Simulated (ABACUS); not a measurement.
Run report: GaAs, geometry relaxation (part 2 of 3)

GaAs (F-43m, 2 atoms in the cell); Kohn-Sham DFT of a periodic cell, PBE, PseudoDojo NC SR 0.5 PBE stringent, no spin polarisation (ABACUS 3.10.1); cutoff 1551.05 eV, 7×7×7 k-mesh, fermi-dirac of 0.05 eV. The structure derives from an entry of the Crystallography Open Database.

Geometry of the input (Å; fractional positions):
```
0.0000  2.8268  2.8268
2.8268  0.0000  2.8268
2.8268  2.8268  0.0000
As 0.7500  0.7500  0.7500
Ga 0.0000  0.0000  0.0000
```

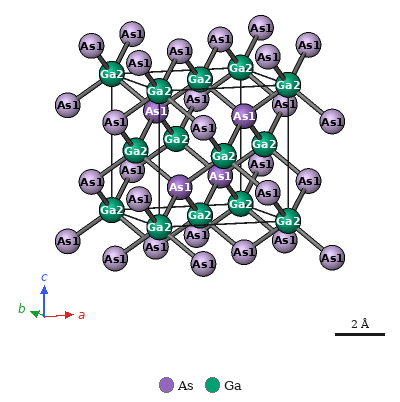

Fig. 1: The starting structure (ball-and-stick view of the cell 4 times as large as that of the calculation, set on its symmetry axes, seen slightly off an axis; neighbours outside the cell are drawn fainter; atoms are numbered from 1 in the order of the input).

The program's output, continued
```
 Density error is 0.00314624311881
----------------------------------------------------------
     Energy           Rydberg                 eV
----------------------------------------------------------
 E_KohnSham     -1107.2035453130     -15064.2770620586
 E_Harris       -1107.0836943689     -15062.6464063069
 E_Fermi        0.6581441709         8.9545108293
----------------------------------------------------------

 LCAO ALGORITHM --------------- ION=   1  ELEC=   4--------------------------------

 Density error is 0.000377856464091
----------------------------------------------------------
     Energy           Rydberg                 eV
----------------------------------------------------------
 E_KohnSham     -1107.2035942015     -15064.2777272202
 E_Harris       -1107.1561200138     -15063.6318077599
 E_Fermi        0.6616378191         9.0020443524
----------------------------------------------------------

 LCAO ALGORITHM --------------- ION=   1  ELEC=   5--------------------------------

 Density error is 8.80377415614e-05
----------------------------------------------------------
     Energy           Rydberg                 eV
----------------------------------------------------------
 E_KohnSham     -1107.2035955655     -15064.2777457785
 E_Harris       -1107.1953975761     -15064.1662064100
 E_Fermi        0.6621897009         9.0095530895
----------------------------------------------------------

 LCAO ALGORITHM --------------- ION=   1  ELEC=   6--------------------------------

 Density error is 5.29050113079e-06
----------------------------------------------------------
     Energy           Rydberg                 eV
----------------------------------------------------------
 E_KohnSham     -1107.2035956216     -15064.2777465415
 E_Harris       -1107.2022891337     -15064.2599708624
 E_Fermi        0.6623530937         9.0117761621
----------------------------------------------------------

 LCAO ALGORITHM --------------- ION=   1  ELEC=   7--------------------------------

 Density error is 2.06264894782e-06
----------------------------------------------------------
     Energy           Rydberg                 eV
----------------------------------------------------------
 E_KohnSham     -1107.2035956220     -15064.2777465477
 E_Harris       -1107.2032715378     -15064.2733371557
 E_Fermi        0.6623609542         9.0118831096
----------------------------------------------------------

 LCAO ALGORITHM --------------- ION=   1  ELEC=   8--------------------------------

 Density error is 3.58714124884e-07
----------------------------------------------------------
     Energy           Rydberg                 eV
----------------------------------------------------------
 E_KohnSham     -1107.2035956220     -15064.2777465475
 E_Harris       -1107.2036008711     -15064.2778179643
 E_Fermi        0.6623644920         9.0119312445
----------------------------------------------------------

 LCAO ALGORITHM --------------- ION=   1  ELEC=   9--------------------------------

 Density error is 5.9589384942e-08
----------------------------------------------------------
     Energy           Rydberg                 eV
----------------------------------------------------------
 E_KohnSham     -1107.2035956220     -15064.2777465477
 E_KS(sigma->0) -1107.2035739451     -15064.2774516179
 E_Harris       -1107.2035996693     -15064.2778016135
 E_band         -157.2697375221      -2139.7645532656
 E_one_elec     -1007.1264100053     -13702.6577823568
 E_Hartree      485.8407396553       6610.2023798461
 E_xc           -106.9672856897      -1455.3645849741
 E_Ewald        -478.9505962284      -6516.4571692033
 E_entropy(-TS) -0.0000433539        -0.0005898597
 E_descf        0.0000000000         0.0000000000
 E_exx          0.0000000000         0.0000000000
 E_Fermi        0.6623644896         9.0119312108
----------------------------------------------------------

 charge density convergence is achieved
 final etot is -15064.277747 eV
 EFERMI = 9.0119312108 eV

 STATE ENERGY(eV) AND OCCUPATIONS    NSPIN == 1
 1/20 kpoint (Cartesian) = 0.0000 0.0000 0.0000 (1656 pws)
       1       -175.846     0.00583090
       2       -134.832     0.00583090
       3       -119.219     0.00583090
       4       -119.219     0.00583090
       5       -119.219     0.00583090
       6       -85.5315     0.00583090
       7       -85.5315     0.00583090
       8       -85.5315     0.00583090
       9       -26.2131     0.00583090
      10       -26.2131     0.00583090
      11       -26.2131     0.00583090
      12       -26.2033     0.00583090
      13       -26.2033     0.00583090
      14       -5.87023     0.00583090
      15       -5.87023     0.00583090
      16       -5.87023     0.00583090
      17       -5.80665     0.00583090
      18       -5.80665     0.00583090
      19       -3.39432     0.00583090
      20        8.92122     0.00501381
      21        8.92122     0.00501381
      22        8.92122     0.00501381
      23        9.02499     0.00253695
      24        12.6619    1.15534e-34
      25        12.6619    1.15534e-34
      26        12.6619    1.15534e-34
      27        16.9993    2.44575e-72

 2/20 kpoint (Cartesian) = 0.024760 0.024760 0.024760 (1664 pws)
       1       -175.846      0.0466472
       2       -134.832      0.0466472
       3       -119.219      0.0466472
       4       -119.219      0.0466472
       5       -119.219      0.0466472
       6       -85.5316      0.0466472
       7       -85.5316      0.0466472
       8       -85.5316      0.0466472
       9       -26.2131      0.0466472
      10       -26.2130      0.0466472
      11       -26.2130      0.0466472
      12       -26.2032      0.0466472
      13       -26.2032      0.0466472
      14       -5.88210      0.0466472
      15       -5.86653      0.0466472
      16       -5.86653      0.0466472
      17       -5.80660      0.0466472
      18       -5.80660      0.0466472
      19       -3.17986      0.0466472
      20        6.61454      0.0466472
      21        8.65454      0.0466106
      22        8.65454      0.0466106
      23        10.3180    2.11088e-13
      24        13.0729    2.48653e-37
      25        13.0729    2.48653e-37
      26        13.2430    8.28269e-39
      27        18.0751    8.84623e-81

 3/20 kpoint (Cartesian) = 0.049521 0.049521 0.049521 (1663 pws)
       1       -175.846      0.0466472
       2       -134.832      0.0466472
       3       -119.219      0.0466472
       4       -119.219      0.0466472
       5       -119.219      0.0466472
       6       -85.5319      0.0466472
       7       -85.5316      0.0466472
       8       -85.5316      0.0466472
       9       -26.2130      0.0466472
      10       -26.2127      0.0466472
      11       -26.2127      0.0466472
      12       -26.2032      0.0466472
      13       -26.2032      0.0466472
      14       -5.90709      0.0466472
      15       -5.85928      0.0466472
      16       -5.85928      0.0466472
      17       -5.80542      0.0466472
      18       -5.80542      0.0466472
      19       -2.59836      0.0466472
      20        4.36672      0.0466472
      21        8.19626      0.0466472
      22        8.19626      0.0466472
      23        10.1180    1.15195e-11
      24        13.5737    1.11042e-41
      25        13.5737    1.11042e-41
      26        15.2914    1.33559e-56
      27        18.4578    4.19883e-84

 4/20 kpoint (Cartesian) = 0.074281 0.074281 0.074281 (1670 pws)
       1       -175.846      0.0466472
       2       -134.832      0.0466472
       3       -119.219      0.0466472
       4       -119.219      0.0466472
       5       -119.219      0.0466472
       6       -85.5320      0.0466472
       7       -85.5317      0.0466472
       8       -85.5317      0.0466472
       9       -26.2129      0.0466472
      10       -26.2125      0.0466472
      11       -26.2125      0.0466472
      12       -26.2031      0.0466472
      13       -26.2031      0.0466472
      14       -5.92591      0.0466472
      15       -5.85488      0.0466472
      16       -5.85488      0.0466472
      17       -5.80302      0.0466472
      18       -5.80302      0.0466472
      19       -1.94468      0.0466472
      20        2.82873      0.0466472
      21        7.90561      0.0466472
      22        7.90561      0.0466472
      23        9.82363    4.15449e-09
      24        13.5827    9.28374e-42
      25        13.5827    9.28374e-42
      26        17.2613    1.03741e-73
      27        19.2649        0.00000

 5/20 kpoint (Cartesian) = 0.0000 0.0000 0.049521 (1663 pws)
       1       -175.846      0.0349854
       2       -134.832      0.0349854
       3       -119.219      0.0349854
       4       -119.219      0.0349854
       5       -119.219      0.0349854
       6       -85.5316      0.0349854
       7       -85.5316      0.0349854
       8       -85.5316      0.0349854
       9       -26.2132      0.0349854
      10       -26.2129      0.0349854
      11       -26.2129      0.0349854
      12       -26.2033      0.0349854
      13       -26.2031      0.0349854
      14       -5.88973      0.0349854
      15       -5.86283      0.0349854
      16       -5.86283      0.0349854
      17       -5.80948      0.0349854
      18       -5.80444      0.0349854
      19       -3.10770      0.0349854
      20        6.54583      0.0349854
      21        8.19090      0.0349854
      22        8.19090      0.0349854
      23        11.2018    3.33241e-21
      24        11.9786    5.96886e-28
      25        13.7921    1.05622e-43
      26        13.7921    1.05622e-43
      27        17.0873    2.52564e-72

 6/20 kpoint (Cartesian) = 0.024760 0.074281 0.024760 (1670 pws)
       1       -175.846       0.139942
       2       -134.832       0.139942
       3       -119.219       0.139942
       4       -119.219       0.139942
       5       -119.219       0.139942
       6       -85.5318       0.139942
       7       -85.5317       0.139942
       8       -85.5316       0.139942
       9       -26.2132       0.139942
      10       -26.2126       0.139942
      11       -26.2126       0.139942
      12       -26.2034       0.139942
      13       -26.2030       0.139942
      14       -5.90976       0.139942
      15       -5.85654       0.139942
      16       -5.85501       0.139942
      17       -5.81129       0.139942
      18       -5.80250       0.139942
      19       -2.64377       0.139942
      20        4.86105       0.139942
      21        7.57408       0.139942
      22        7.69834       0.139942
      23        11.3594    5.70771e-22
      24        12.4110    4.18816e-31
      25        14.5689    7.56537e-50
      26        14.6533    1.39935e-50
      27        17.2511    3.81319e-73

[... levels at 14 further k points ...]

 correction force for each atom along direction 1 is 0.00160779
 correction force for each atom along direction 2 is 0.00226992
 correction force for each atom along direction 3 is 0.00201277
------------------------------------------------------------------------------------------
 TOTAL-FORCE (eV/Angstrom)
------------------------------------------------------------------------------------------
                       As1         0.0000000000         0.0000000000         0.0000000000
                       Ga1         0.0000000000         0.0000000000         0.0000000000
------------------------------------------------------------------------------------------

----------------------------------------------------------------
 TOTAL-STRESS (KBAR)
----------------------------------------------------------------
         0.2672926072         0.0000000000         0.0000000000
        -0.0000000000         0.2672926072        -0.0000000000
        -0.0000000000        -0.0000000000         0.2672926072
----------------------------------------------------------------
 TOTAL-PRESSURE: 0.267293 KBAR

 --------------------------------------------
 !FINAL_ETOT_IS -15064.2777465477138321 eV
 --------------------------------------------
```

Standard output
```
ABACUS v3.10.1

               Atomic-orbital Based Ab-initio Computation at UStc

%%%%%%%%%%%%%%%%%%%%%%%%%%%%%%%%%%%%%%%%%%%%%%%%%%%%%%%%%%%%%%%%%%%%%%%%%%%%%%%%%%%%%%%%%%%%%%%%%%%%%%%%%
 Warning: the number of valence electrons in pseudopotential > 5 for As: [Ar] 3d10 4s2 4p3
 Warning: the number of valence electrons in pseudopotential > 3 for Ga: [Ar] 3d10 4s2 4p1
 Pseudopotentials with additional electrons can yield (more) accurate outcomes, but may be less efficient.
 If you're confident that your chosen pseudopotential is appropriate, you can safely ignore this warning.
%%%%%%%%%%%%%%%%%%%%%%%%%%%%%%%%%%%%%%%%%%%%%%%%%%%%%%%%%%%%%%%%%%%%%%%%%%%%%%%%%%%%%%%%%%%%%%%%%%%%%%%%%

 UNIFORM GRID DIM        : 54 * 54 * 54
 UNIFORM GRID DIM(BIG)   : 27 * 27 * 27
 ---------------------------------------------------------
 Self-consistent calculations for electrons
 ---------------------------------------------------------
 SPIN    KPOINTS         PROCESSORS  THREADS     NBASE
 1       20              4           4           44
 ---------------------------------------------------------
 Use Systematically Improvable Atomic bases
 ---------------------------------------------------------
 ELEMENT ORBITALS        NBASE       NATOM       XC
 As      3s3p2d-7au      22          1
 Ga      3s3p2d-8au      22          1
 ---------------------------------------------------------
 Initial plane wave basis and FFT box
 ---------------------------------------------------------
 -------------------------------------------
 SELF-CONSISTENT :
 -------------------------------------------
 START CHARGE      : atomic
 ITER       ETOT/eV          EDIFF/eV         DRHO
 GE1     -1.50641611e+04   0.00000000e+00   2.3795e-02
 GE2     -1.50642648e+04  -1.03640534e-01   8.4361e-03
 GE3     -1.50642771e+04  -1.22794275e-02   3.1462e-03
 GE4     -1.50642777e+04  -6.65161589e-04   3.7786e-04
 GE5     -1.50642777e+04  -1.85582914e-05   8.8038e-05
 GE6     -1.50642777e+04  -7.62922630e-07   5.2905e-06
 GE7     -1.50642777e+04  -6.23974594e-09   2.0626e-06
 GE8     -1.50642777e+04   1.88708231e-10   3.5871e-07
 GE9     -1.50642777e+04  -2.10363274e-10   5.9589e-08
----------------------------------------------------------------
 TOTAL-STRESS (KBAR)
----------------------------------------------------------------
         0.2672926072         0.0000000000         0.0000000000
        -0.0000000000         0.2672926072        -0.0000000000
        -0.0000000000        -0.0000000000         0.2672926072
----------------------------------------------------------------
 TOTAL-PRESSURE: 0.267293 KBAR
```

File mulliken.txt
```
 0
CALCULATE THE MULLIkEN ANALYSIS FOR EACH ATOM
 Total charge:	44
Decomposed Mulliken populations
0                             Zeta of As              Spin 1
s                                      0              2.0001
s                                      1              1.6235
s                                      2              0.0116
SUM OVER M+Zeta                                       3.6352

pz                                     0              2.0000
px                                     0              2.0000
py                                     0              2.0000
SUM OVER M                                            6.0000
pz                                     1              0.9881
px                                     1              0.9787
py                                     1              1.0150
SUM OVER M                                            2.9818
pz                                     2             -0.0109
px                                     2             -0.0159
py                                     2             -0.0031
SUM OVER M                                           -0.0299
SUM OVER M+Zeta                                       8.9519

dz^2                                   0              2.0000
dxz                                    0              1.9996
dyz                                    0              1.9996
dx^2-y^2                               0              2.0000
dxy                                    0              1.9997
SUM OVER M                                            9.9988
dz^2                                   1              0.0173
dxz                                    1              0.0257
dyz                                    1              0.0276
dx^2-y^2                               1              0.0109
dxy                                    1              0.0360
SUM OVER M                                            0.1175
SUM OVER M+Zeta                                      10.1163
```
